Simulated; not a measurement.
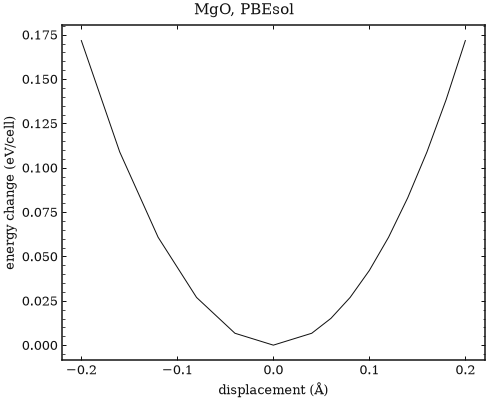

The plot gives the computed energy change against displacement for MgO, space group Fm-3m (No. 225).

Starting cell:
```xyz
8
Lattice="4.2703 0.0000 0.0000 0.0000 -4.2703 0.0000 0.0000 0.0000 -4.2703" Properties=species:S:1:pos:R:3 pbc="T T T"
Mg    0.0000   -2.1351   -2.1351
Mg    2.1351    0.0000   -2.1351
Mg    2.1351   -2.1351    0.0000
Mg    0.0000    0.0000    0.0000
O     2.1351    0.0000    0.0000
O     0.0000   -2.1351    0.0000
O     0.0000    0.0000   -2.1351
O     2.1351   -2.1351   -2.1351
```

How it was computed, with an electronic-structure code: one atom of a crystal moved along a line, all else fixed, by plane-wave density functional theory with PAW datasets, free energies less that of the undisturbed cell, pressure positive in compression; scalar-relativistic. Level: PBEsol, no spin polarisation.

wave cutoff 420 eV; k mesh 6×6×6; occupations Gaussian; smearing width 0.05 eV; k shift (0, 0, 0) (mesh steps); start as given; moved atom 1; direction (0.7071, 0.7071, 0) (Cartesian unit vector).

The points at displacement −0.16, −0.08, 0.04, 0.12 and 0.2 follow from computed ones by symmetry.

From this curve and the settings, what does the calculation give for the force along the direction (sum over moved atoms), pressure and gap on the k mesh at the same points?

The force along the direction (sum over moved atoms) falls from 1.76 eV/Å at displacement −0.20 Å to −1.76 eV/Å at 0.20 Å, and changes sign near 0.00 Å. The pressure goes from −4.729 GPa at displacement −0.20 Å to −4.729 GPa at 0.20 Å, not monotonically, with a low of −5.759 GPa at 0.00 Å. The gap on the k mesh stays open and runs from 4.243 eV at displacement −0.20 Å to 4.243 eV at 0.20 Å, with its largest value, 4.248 eV, at 0.00 Å.

```csv
displacement (Å),force along the direction (sum over moved atoms) (eV/Å),pressure (GPa),gap on the k mesh (eV)
-0.20,1.76,-4.729,4.243
-0.16,1.38,-5.101,4.245
-0.12,1.02,-5.390,4.246
-0.08,0.68,-5.595,4.247
-0.04,0.34,-5.719,4.247
0.00,0.00,-5.759,4.248
0.04,-0.34,-5.719,4.247
0.06,-0.50,-5.667,4.247
0.08,-0.68,-5.595,4.247
0.10,-0.85,-5.503,4.247
0.12,-1.02,-5.390,4.246
0.14,-1.20,-5.256,4.246
0.16,-1.38,-5.101,4.245
0.18,-1.57,-4.926,4.244
0.20,-1.76,-4.729,4.243
```

Note: reference crystal is not relaxed.

Run times: 10 of the runs behind this (PBEsol single point; inputs of 8 atoms) needed 2.3 to 12 s of wall time each (median 8.3 s), on 2 threads of Arm Neoverse V1 or Intel Xeon Platinum 8375C (Ice Lake). Launch command: `dft run input.yaml --threads 2 --pin off --max-ram 5120MiB --backend cpu --events-out ev --progress --plain --runs-dir out`. The hosts were shared with other jobs. The program was a development build.
